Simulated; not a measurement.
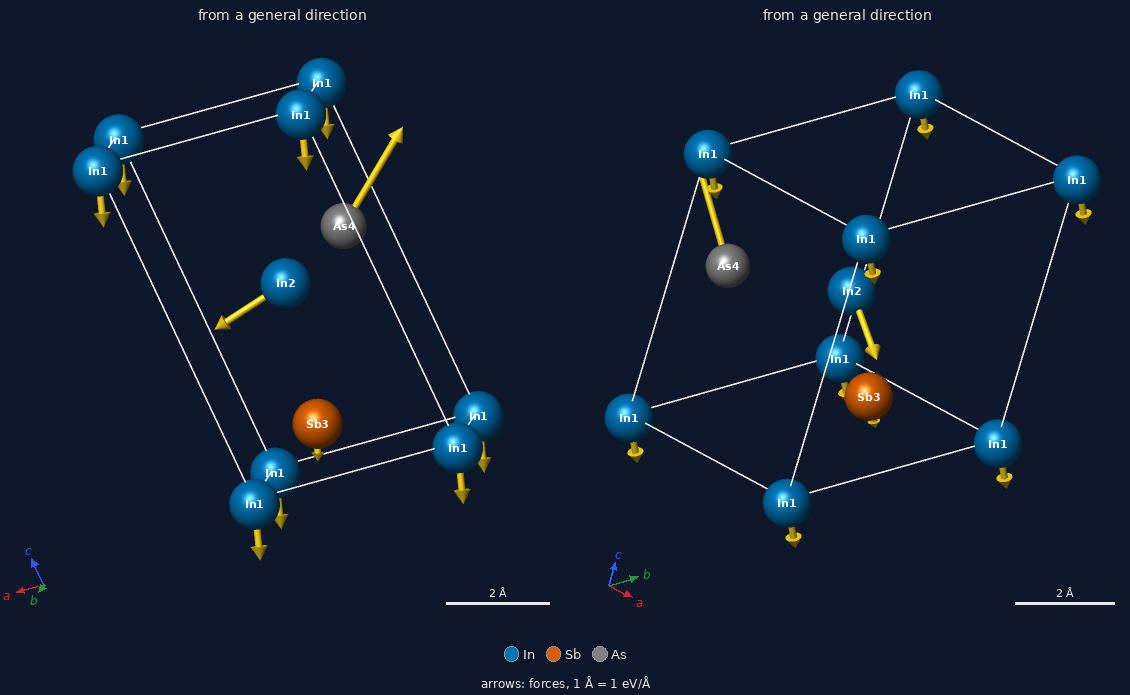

Figure: spheres-only view from two general directions. The edges of the cell (the run's own, in a reduced setting) are marked. The arrows are the computed forces on the atoms.

System: In₂SbAs. Computational set-up: DFT r2SCAN, scalar-relativistic, plane waves, PAW, E_cut = 500 eV, k-points about 0.14 Å⁻¹ apart, Gaussian smearing of 0.15 eV, no spin polarisation.

Q: Are the forces small enough to call this converged?

A: No. The atoms still feel forces of up to about 1.9 eV/Å, far above a usual threshold of 0.01 to 0.03 eV/Å.

Q: On which atom is the force largest?

A: As4, about 1.9 eV/Å.

The structure comes from a structure listed in the Materials Project. The cell was then strained or its atoms displaced on purpose. The program was used for an electronic-structure calculation on it.

Cost: the r2SCAN single point behind this (4 atoms in its input) took 59 s (wall time) on 2 threads of AMD EPYC 9R45 (Zen 5), with a peak memory of 2.1 GiB. The host was shared, so the time is rough. The program was a development build.
